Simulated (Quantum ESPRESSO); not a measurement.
## SiO₂: single-point calculation (part 3 of 3)

SiO₂ (P1, 12 atoms in the cell); Kohn-Sham DFT of a periodic cell, PBE, SSSP 1.3 efficiency PBE, no spin polarisation (Quantum ESPRESSO 7.5); cutoff 748.31 eV, 6×3×6 k-mesh, fermi-dirac of 0.05 eV. The structure derives from a Materials Project entry.

Geometry of the input (Å; fractional positions):
```
5.1868  0.0000  0.0000
0.0000  8.4647  0.0000
-2.5511  0.0000  4.5616
Si 0.7268  0.5670  0.3237
Si 0.2957  0.0636  0.6942
Si 0.3729  0.4347  0.6297
Si 0.6233  0.9407  0.3623
O  0.6681  0.7598  0.3376
O  0.4399  0.9691  0.5187
O  0.5630  0.5143  0.9763
O  0.3332  0.2504  0.6658
O  0.5630  0.4644  0.4805
O  0.4403  0.0141  0.0220
O  0.0653  0.5226  0.4892
O  0.9411  0.0300  0.5273
```

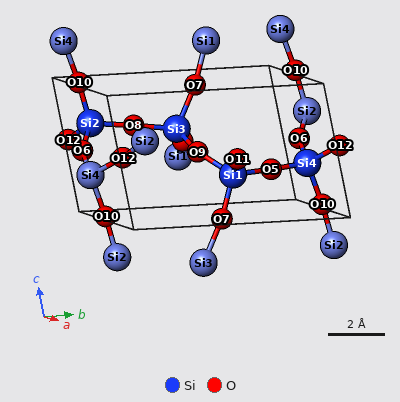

Fig. 1: The structure as given in the input (ball-and-stick view of the cell of the calculation, seen slightly off an axis; neighbours outside the cell are drawn fainter; atoms are numbered from 1 in the order of the input).

The program's output, continued:
```
   -18.8515 -18.5996 -18.0540 -17.7163 -17.2993 -17.1743 -16.8904 -16.4322
    -8.7515  -8.2141  -6.7385  -6.2090  -5.4471  -5.2083  -5.0663  -4.8898
    -2.7281  -2.6136  -2.3797  -2.2678  -2.1801  -2.0787  -1.7621  -1.6857
    -1.6403  -1.4070  -0.7303  -0.5758  -0.4100  -0.1382   0.0818   0.2925
     7.1223   7.8687   8.7217   9.0403   9.5452   9.6488   9.9576  10.3522
    10.4972  10.7323  10.8812

          k = 0.3333 0.2043-0.0031 (  9320 PWs)   bands (ev):

   -18.8920 -18.6379 -18.0471 -17.6238 -17.2822 -17.1703 -16.9290 -16.3972
    -8.8717  -8.2793  -6.7228  -6.0648  -5.5085  -5.2834  -5.0815  -4.8791
    -2.6766  -2.5576  -2.4771  -2.3086  -2.0789  -1.9483  -1.7345  -1.6833
    -1.6213  -1.5443  -0.7508  -0.4465  -0.3494  -0.0736   0.1529   0.1812
     6.8895   7.7014   8.9526   9.0979   9.5177   9.5449   9.8652  10.2792
    10.4411  10.7501  10.9725

          k =-0.5000 0.0000-0.2796 (  9292 PWs)   bands (ev):

   -18.6988 -18.5434 -18.1493 -17.8663 -17.2460 -17.1188 -17.0567 -16.4251
    -8.4512  -7.6322  -7.2593  -6.4403  -5.3801  -5.2817  -5.0145  -4.6740
    -2.8058  -2.7203  -2.4737  -2.4031  -2.1606  -2.0199  -1.7830  -1.6162
    -1.5673  -1.0758  -0.9586  -0.8044  -0.5449  -0.4612  -0.1163   0.3465
     7.8465   8.0181   8.8696   9.1652   9.6309   9.8495  10.0058  10.2018
    10.7980  10.9817  11.0540

          k =-0.5000 0.0000-0.0901 (  9284 PWs)   bands (ev):

   -18.7066 -18.5271 -18.1388 -17.8951 -17.2501 -17.1545 -16.9985 -16.4319
    -8.4643  -7.6402  -7.2419  -6.4668  -5.3980  -5.2408  -4.9997  -4.7017
    -2.7872  -2.7184  -2.6680  -2.3799  -2.0470  -1.9401  -1.6634  -1.6098
    -1.5458  -1.2819  -0.8922  -0.7615  -0.6004  -0.3949  -0.0900   0.2578
     7.5801   8.5947   8.8990   9.2146   9.5712   9.7391   9.9033  10.1252
    10.3102  10.7765  10.9387

          k =-0.5000 0.0000 0.0994 (  9294 PWs)   bands (ev):

   -18.7277 -18.4611 -18.1768 -17.9192 -17.2569 -17.1854 -16.9269 -16.4446
    -8.5108  -7.6125  -7.2857  -6.4374  -5.4077  -5.1612  -5.0056  -4.7494
    -2.8055  -2.7277  -2.6455  -2.3633  -2.0510  -1.9852  -1.6777  -1.5669
    -1.5177  -1.3212  -0.9205  -0.7253  -0.5947  -0.3012  -0.1145   0.2997
     7.5838   8.5985   8.8410   9.2013   9.6370   9.7179   9.8583  10.0573
    10.2568  10.6140  10.9671

          k =-0.5000 0.0000-0.8481 (  9290 PWs)   bands (ev):

   -18.7390 -18.3907 -18.2495 -17.9131 -17.2598 -17.1961 -16.8975 -16.4505
    -8.5419  -7.5803  -7.3378  -6.3915  -5.3993  -5.1101  -5.0373  -4.7688
    -2.8241  -2.7364  -2.4382  -2.3189  -2.2951  -2.0272  -1.7380  -1.6113
    -1.5371  -1.1939  -0.9805  -0.6386  -0.5843  -0.3775  -0.0668   0.4135
     7.8582   8.0058   8.8171   9.1113   9.6340   9.6961   9.9340  10.3427
    10.4245  10.7371  10.9852

          k =-0.5000 0.2043-0.2796 (  9326 PWs)   bands (ev):

   -18.7094 -18.4763 -18.2757 -17.7695 -17.2793 -17.1326 -17.0363 -16.4252
    -8.3541  -7.9187  -7.0725  -6.3750  -5.4175  -5.2804  -5.0154  -4.7102
    -2.8148  -2.6464  -2.4521  -2.3422  -2.1703  -2.0192  -1.8884  -1.7936
    -1.5963  -1.1541  -0.8238  -0.7477  -0.5287  -0.2978  -0.1132   0.2448
     7.9598   8.1316   8.5940   8.6967   9.7342  10.0117  10.2280  10.4075
    10.6324  10.9579  11.2524

          k =-0.5000 0.2043-0.0901 (  9304 PWs)   bands (ev):

   -18.6691 -18.5727 -18.1638 -17.8461 -17.2890 -17.1309 -16.9987 -16.4322
    -8.2975  -8.0509  -6.9063  -6.5170  -5.3630  -5.2873  -5.0029  -4.7389
    -2.7838  -2.6838  -2.5700  -2.4017  -2.0844  -1.9250  -1.8063  -1.7350
    -1.5475  -1.3123  -0.8127  -0.7007  -0.5013  -0.2806  -0.1076   0.1509
     7.7829   8.3051   8.7061   9.0054   9.5662   9.8258  10.0578  10.2191
    10.6318  10.9034  11.0506

          k =-0.5000 0.2043 0.0994 (  9294 PWs)   bands (ev):

   -18.6746 -18.5651 -18.0798 -17.9613 -17.2984 -17.1445 -16.9274 -16.4473
    -8.3356  -8.0805  -6.7753  -6.6331  -5.3351  -5.2323  -4.9882  -4.7995
    -2.7897  -2.6678  -2.5863  -2.4089  -2.0767  -1.9435  -1.8064  -1.6867
    -1.5369  -1.4057  -0.8368  -0.6063  -0.4387  -0.2884  -0.1144   0.1958
     7.7671   8.3054   8.7340   9.0463   9.4397   9.6718  10.1379  10.2258
    10.5347  10.6759  10.9779

          k =-0.5000 0.2043-0.8481 (  9288 PWs)   bands (ev):

   -18.7127 -18.4787 -18.1659 -17.9335 -17.3001 -17.1553 -16.8940 -16.4559
    -8.4172  -8.0053  -6.9071  -6.5001  -5.3523  -5.1614  -5.0049  -4.8270
    -2.8101  -2.7020  -2.3887  -2.2874  -2.2575  -2.0989  -1.8394  -1.6973
    -1.5851  -1.3378  -0.7928  -0.5943  -0.5380  -0.3058   0.0209   0.2806
     7.9631   8.0858   8.5612   8.7600   9.5488   9.8609  10.0964  10.3236
    10.6161  10.8499  11.0751

          k = 0.0000 0.2043-0.1895 (  9318 PWs)   bands (ev):

   -19.0234 -18.8246 -17.6843 -17.4964 -17.3353 -17.1815 -16.8993 -16.4144
    -9.1931  -8.6678  -6.2004  -5.8887  -5.6250  -5.3972  -5.2393  -4.9876
    -2.6383  -2.3664  -2.2941  -2.1896  -2.0600  -2.0219  -1.7489  -1.7136
    -1.5889  -1.5103  -0.6909  -0.4422  -0.1806   0.0532   0.2244   0.3001
     6.3369   7.2394   8.9762   9.1073   9.1936   9.5263   9.7964   9.9818
    10.3277  10.4527  11.0570

          k = 0.0000 0.2043-0.3790 (  9310 PWs)   bands (ev):

   -18.9233 -18.6847 -17.8438 -17.5157 -17.4092 -17.1775 -16.9493 -16.5236
    -8.7574  -8.2892  -6.5143  -6.0566  -5.5831  -5.3042  -5.1595  -4.8367
    -2.7288  -2.6021  -2.4155  -2.2788  -2.1652  -2.0036  -1.8458  -1.7079
    -1.3610  -1.3236  -0.7275  -0.6620  -0.4453  -0.1908  -0.0460   0.0434
     7.0797   7.8654   8.8034   9.0403   9.5866   9.9477  10.1931  10.3426
    10.5757  10.8131  10.9268

          k =-0.1667 0.2043-0.0932 (  9314 PWs)   bands (ev):

   -18.9944 -18.8293 -17.6702 -17.6257 -17.2991 -17.1474 -16.9154 -16.3765
    -9.1706  -8.6664  -6.2172  -6.0242  -5.4989  -5.4244  -5.2182  -4.9787
    -2.6801  -2.3685  -2.2463  -2.1863  -2.1032  -1.9483  -1.7611  -1.7347
    -1.6046  -1.5478  -0.7773  -0.3478  -0.1987   0.0673   0.2191   0.3770
     6.3460   7.2376   8.9487   9.0419   9.3197   9.5630   9.7466   9.8680
    10.3298  10.4392  10.9562

          k =-0.1667 0.2043-0.2827 (  9316 PWs)   bands (ev):

   -18.9045 -18.7502 -17.7376 -17.6973 -17.3100 -17.1650 -16.9683 -16.4532
    -8.8254  -8.4030  -6.3810  -6.2186  -5.4825  -5.3390  -5.1658  -4.8652
    -2.7041  -2.5149  -2.3880  -2.2331  -2.1380  -1.9934  -1.8518  -1.7077
    -1.5460  -1.3373  -0.7987  -0.5833  -0.3198  -0.1208  -0.0199   0.1921
     6.8711   7.6855   9.0289   9.1869   9.4575   9.6979  10.0115  10.1840
    10.5620  10.7357  11.0170

          k =-0.1667 0.2043-0.4722 (  9312 PWs)   bands (ev):

   -18.8235 -18.5984 -17.9358 -17.7303 -17.3411 -17.1607 -16.9804 -16.5375
    -8.4178  -8.0807  -6.6906  -6.3944  -5.4536  -5.2723  -5.0923  -4.7493
    -2.8191  -2.6837  -2.5709  -2.3591  -2.1164  -1.9539  -1.8483  -1.6004
    -1.3130  -1.2116  -0.9164  -0.7698  -0.5366  -0.3736  -0.1325  -0.0161
     7.6953   8.3220   8.6954   8.9314   9.5788   9.8351  10.2302  10.3950
    10.7292  10.8818  11.1787

          k =-0.1667 0.2043 0.4753 (  9329 PWs)   bands (ev):

   -18.8466 -18.5374 -18.0247 -17.6894 -17.3577 -17.1454 -16.9520 -16.5524
    -8.5024  -7.9655  -6.8630  -6.2534  -5.4514  -5.2878  -5.0760  -4.7594
    -2.8012  -2.7136  -2.5499  -2.3748  -2.1618  -1.9157  -1.8585  -1.5277
    -1.3557  -1.2969  -0.8991  -0.6635  -0.4909  -0.3517  -0.1464  -0.0676
     7.6983   8.3278   8.5867   9.0204   9.6221   9.8246  10.2315  10.3270
    10.6783  10.7684  11.2536

          k =-0.1667 0.2043 0.2858 (  9308 PWs)   bands (ev):

   -18.9387 -18.6846 -17.8585 -17.6373 -17.3451 -17.1350 -16.9000 -16.4826
    -8.9038  -8.3312  -6.5615  -6.0528  -5.4544  -5.3543  -5.1476  -4.8884
    -2.7135  -2.4773  -2.3975  -2.2735  -2.2319  -1.9596  -1.8044  -1.6318
    -1.5491  -1.4434  -0.7814  -0.4539  -0.2670  -0.1496   0.0365   0.1352
     6.8696   7.6828   8.8537   9.2114   9.4256   9.7093   9.9577  10.2280
    10.4509  10.8287  10.9687

          k =-0.1667 0.2043 0.0963 (  9322 PWs)   bands (ev):

   -19.0068 -18.8079 -17.6947 -17.6278 -17.3176 -17.1345 -16.8761 -16.3906
    -9.1963  -8.6504  -6.2706  -5.9873  -5.4668  -5.4244  -5.2137  -4.9953
    -2.6848  -2.3480  -2.2953  -2.1772  -2.0838  -1.9999  -1.7612  -1.6656
    -1.6340  -1.5448  -0.7752  -0.3332  -0.1676   0.0493   0.2700   0.3675
     6.3444   7.2341   8.7948   9.0238   9.2815   9.5600   9.7185  10.0803
    10.2976  10.4042  10.8931

          k =-0.3333 0.2043-0.1864 (  9323 PWs)   bands (ev):

   -18.7867 -18.7181 -17.9574 -17.7315 -17.2885 -17.1367 -16.9962 -16.4089
    -8.6489  -8.2866  -6.6190  -6.3104  -5.4056  -5.3313  -5.0955  -4.8074
    -2.7829  -2.5076  -2.3769  -2.2760  -2.1769  -2.0183  -1.8384  -1.8010
    -1.5416  -1.3384  -0.8696  -0.5607  -0.3692  -0.1680  -0.0319   0.2742
     7.1260   7.8624   8.8269   9.1080   9.6238   9.8191  10.0427  10.2160
    10.5266  10.7653  10.9390

          k =-0.3333 0.2043-0.3759 (  9311 PWs)   bands (ev):

   -18.6975 -18.6355 -18.0405 -17.8219 -17.2909 -17.1513 -17.0077 -16.4605
    -8.2851  -8.1097  -6.7890  -6.5254  -5.4095  -5.2598  -5.0458  -4.7319
    -2.8006  -2.6622  -2.4953  -2.4334  -2.1211  -1.8985  -1.8733  -1.7091
    -1.5011  -1.1841  -0.9089  -0.7897  -0.4662  -0.2767  -0.2034   0.1539
     7.7454   8.3179   8.7193   9.0045   9.4929   9.8294  10.1859  10.2709
    10.7069  10.9199  11.0927

          k =-0.3333 0.2043-0.5654 (  9287 PWs)   bands (ev):

   -18.6988 -18.4832 -18.1348 -17.9029 -17.3057 -17.1532 -16.9644 -16.5001
    -8.1547  -7.9105  -6.9838  -6.6137  -5.4042  -5.2063  -5.0015  -4.7237
    -2.8337  -2.7420  -2.6062  -2.4774  -2.1188  -1.9302  -1.7356  -1.4978
    -1.3866  -1.2358  -1.0754  -0.7805  -0.5466  -0.3061  -0.2169  -0.0045
     8.3769   8.5726   8.7073   8.9009   9.3719   9.4842  10.0388  10.3253
    10.7716  10.8176  11.1526

          k =-0.3333 0.2043 0.3821 (  9285 PWs)   bands (ev):

   -18.7660 -18.5024 -18.0958 -17.8740 -17.3155 -17.1468 -16.9090 -16.4901
    -8.4511  -7.9653  -6.9240  -6.4257  -5.3820  -5.2058  -5.0250  -4.8001
    -2.8159  -2.6669  -2.5083  -2.3711  -2.2045  -1.9896  -1.7593  -1.6433
    -1.4673  -1.3723  -0.8629  -0.6591  -0.4657  -0.2749  -0.0788   0.1207
     7.7373   8.3176   8.6816   9.0186   9.4537   9.7074  10.0888  10.3793
    10.5989  10.8130  10.9714

          k =-0.3333 0.2043 0.1926 (  9314 PWs)   bands (ev):

   -18.8325 -18.6433 -17.9181 -17.8474 -17.3117 -17.1392 -16.8878 -16.4376
    -8.7328  -8.2488  -6.6543  -6.3027  -5.3583  -5.2709  -5.0759  -4.8820
    -2.7834  -2.5309  -2.3775  -2.2752  -2.1817  -2.0808  -1.8314  -1.6557
    -1.5824  -1.4327  -0.8409  -0.4589  -0.3533  -0.2144   0.0901   0.2868
     7.1166   7.8726   8.7298   9.0786   9.3658   9.7814  10.1106  10.2685
    10.4684  10.7219  10.8312

          k =-0.3333 0.2043 0.0031 (  9320 PWs)   bands (ev):

   -18.8461 -18.7226 -17.8864 -17.7666 -17.2995 -17.1335 -16.9286 -16.3962
    -8.8169  -8.3756  -6.5278  -6.2716  -5.3739  -5.3458  -5.1009  -4.8805
    -2.7429  -2.5191  -2.4030  -2.3069  -2.1051  -1.9394  -1.7950  -1.6988
    -1.5721  -1.5103  -0.8622  -0.3812  -0.3097  -0.1210   0.1119   0.2402
     6.8988   7.6938   8.9095   9.1852   9.4527   9.5958   9.9205  10.1032
    10.5152  10.7276  10.9147

          k = 0.5000 0.2043 0.0901 (  9304 PWs)   bands (ev):

   -18.7248 -18.4072 -18.3220 -17.7916 -17.2800 -17.1549 -16.9882 -16.4339
    -8.3962  -7.8574  -7.1211  -6.3735  -5.4442  -5.2324  -4.9997  -4.7373
    -2.7721  -2.6638  -2.5738  -2.4543  -2.0545  -1.9796  -1.7921  -1.6582
    -1.5887  -1.3386  -0.7957  -0.6821  -0.4498  -0.3265  -0.1226   0.1487
     7.7482   8.3486   8.7514   8.9906   9.5003   9.7712  10.0716  10.2822
    10.6886  10.7863  11.0934

          k = 0.5000 0.2043-0.0994 (  9294 PWs)   bands (ev):

   -18.7257 -18.4250 -18.2596 -17.8655 -17.2914 -17.1605 -16.9214 -16.4494
    -8.4262  -7.9108  -7.0403  -6.4250  -5.4107  -5.1739  -4.9971  -4.7935
    -2.7907  -2.6896  -2.5460  -2.4082  -2.1011  -2.0328  -1.7279  -1.6536
    -1.5373  -1.4196  -0.7689  -0.6428  -0.5623  -0.2086  -0.0482   0.1383
     7.7600   8.3244   8.6675   9.0905   9.4736   9.6939   9.9733  10.2979
    10.5421  10.8324  11.0193

     the Fermi energy is     4.2987 ev

!    total energy              =    -380.25742826 Ry
     estimated scf accuracy    <          2.8E-10 Ry
     smearing contrib. (-TS)   =      -0.00000000 Ry
     internal energy E=F+TS    =    -380.25742826 Ry

     The total energy is F=E-TS. E is the sum of the following terms:
     one-electron contribution =    -224.41117407 Ry
     hartree contribution      =     141.68675464 Ry
     xc contribution           =     -85.83685579 Ry
     ewald contribution        =    -135.74794069 Ry
     one-center paw contrib.   =     -75.94821235 Ry

     convergence has been achieved in  12 iterations

     Forces acting on atoms (cartesian axes, Ry/au):

     atom    1 type  1   force =    -0.09662313    0.00770804   -0.07764787
     atom    2 type  1   force =    -0.00810421    0.00389681   -0.08351396
     atom    3 type  1   force =    -0.02437601    0.01149998    0.16932611
     atom    4 type  1   force =     0.08661653    0.06887461   -0.07562662
     atom    5 type  2   force =     0.03076777   -0.13902090    0.00093826
     atom    6 type  2   force =    -0.10167767    0.02275056    0.05871677
     atom    7 type  2   force =     0.00314335   -0.00953324   -0.00961200
     atom    8 type  2   force =     0.00452113   -0.00154866   -0.00499558
     atom    9 type  2   force =     0.11291358    0.04375432   -0.06725845
     atom   10 type  2   force =    -0.00010867   -0.03429066    0.10447776
     atom   11 type  2   force =    -0.00795997    0.02756518   -0.01665163
     atom   12 type  2   force =     0.00088731   -0.00165604    0.00184719

     Total force =     0.370201     Total SCF correction =     0.000021

     Computing stress (Cartesian axis) and pressure

          total   stress  (Ry/bohr**3)                   (kbar)     P=       19.65
   0.00037559  -0.00008851  -0.00007335           55.25      -13.02      -10.79
  -0.00008851   0.00009608  -0.00012434          -13.02       14.13      -18.29
  -0.00007335  -0.00012434  -0.00007098          -10.79      -18.29      -10.44

=------------------------------------------------------------------------------=
   JOB DONE.
=------------------------------------------------------------------------------=
```

Key numbers:

```csv
quantity,value
outcome,converged
space group (tolerance 0.01 Å),P1 (1)
electrons treated,64
free energy,−5173.6659 eV
Fermi energy,4.299 eV
gap on the k-point mesh,5.18 eV
pressure,1.96 GPa
largest force (length of the vector),4.408 eV/Å
hardware,"2 threads of Arm Neoverse V2, 24 GiB of memory available, shared host"
wall time,4.5 min (CPU time 9 min)
peak memory,1.3 GiB
```
